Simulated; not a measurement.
Consider Al8In8Sb15Te (cell charge +1, with a compensating background) (cell with a defect).

```xyz
32
Lattice="-9.0766 0.0000 6.4307 0.0000 9.0766 -6.4307 0.0000 -9.0766 -6.4307" Properties=species:S:1:pos:R:3 pbc="T T T"
Al    0.0000   -4.5397   -6.4240
Al    0.0000    0.0497   -0.0460
Al    0.0000    0.0014   -6.4240
Al    0.0000    4.4886   -6.4768
Al   -4.5412    4.5265   -0.0013
Al   -4.5412    0.0118   -6.4320
Al   -4.5354    0.0118   -0.0013
Al   -4.5354    4.5265   -6.4320
In   -2.3843    6.8075   -3.1404
In   -2.2715    2.2571   -3.2207
In   -2.2715   -6.7954   -3.2207
In   -2.2657   -2.2692   -3.2285
In   -6.8109   -2.2692    3.2022
In   -6.8051    2.2572    3.2101
In   -6.8051    2.2811   -3.2206
In   -6.6923   -2.2692   -3.1404
Te    0.0000    6.8075   -4.9232
Sb    0.0000    2.2706   -4.9261
Sb    0.0000   -6.8089   -4.9261
Sb    0.0000   -2.2692   -4.9411
Sb   -4.5473   -2.2692    1.4667
Sb   -4.5383    2.2692    1.4990
Sb   -4.5383    2.2692   -4.9317
Sb   -4.5293   -2.2692   -4.9641
Sb   -2.2620    0.0288   -7.9189
Sb   -2.2620   -4.5671   -7.9189
Sb   -2.2766    4.5515   -7.9316
Sb   -2.2766   -0.0132   -1.5009
Sb   -6.8000   -0.0132   -7.9316
Sb   -6.8146   -4.5671   -1.4882
Sb   -6.8000    4.5515   -1.5009
Sb   -6.8146    0.0288   -1.4882
```

Theory: DFT PBE, scalar-relativistic, plane waves, PAW.

Question: What can the converged valence pseudo-density and electron localisation function tell about the bonding?

Answer: Al–Sb (2.71 Å): ρ at the midpoint is about 0.38 e/Å³; the ELF peaks at about 0.90 between the atoms; a covalent bond.
Al–Te (2.79 Å): ρ is about 0.35 e/Å³ halfway; the ELF peaks at about 0.85 between the atoms; a covalent bond.
In–Sb (2.83 Å): the density is about 0.35 e/Å³ at the midpoint; the ELF peaks at about 0.65 between the atoms.
In–Te (2.98 Å): ρ at the midpoint is about 0.29 e/Å³; the ELF peaks at about 0.70 in the valence shell of Te, 1.3 Å from its nucleus, and drops to about 0.20 between the two atoms.

Question: Does the calculation make it a metal, or give it a gap?

Answer: It is gapped, with a Kohn–Sham gap of 1.4 eV on the k-point mesh (the band edges may lie off the mesh, which would make the gap smaller).

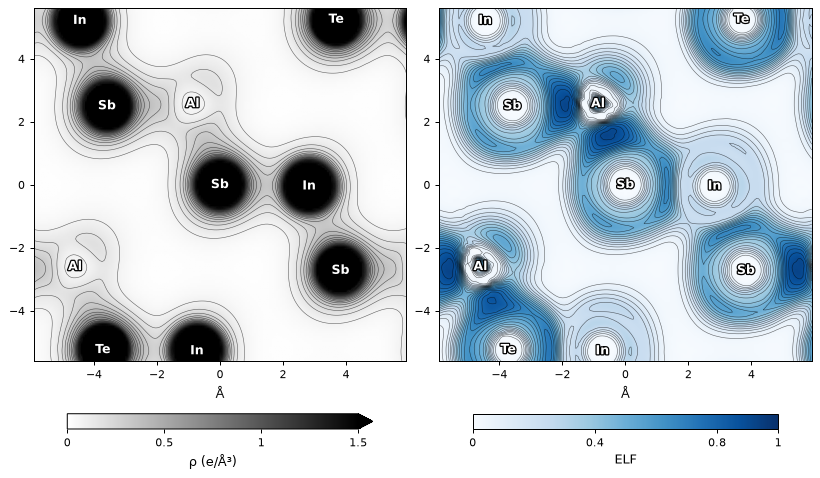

Computed valence pseudo-density and electron localisation function on the (001) plane of the calculation cell, in this order. 

Cost: the PBE relaxation behind this (32 atoms in its input) needed 72 s on 4 threads of virtual AMD Turin (Zen 5), with a peak memory of 3.4 GiB. Command: `dft run input.yaml --threads 4 --pin off --max-ram 10240MiB --backend cpu --events-out ev --progress --plain --runs-dir out`. The host was shared with other jobs. The program was a development build.
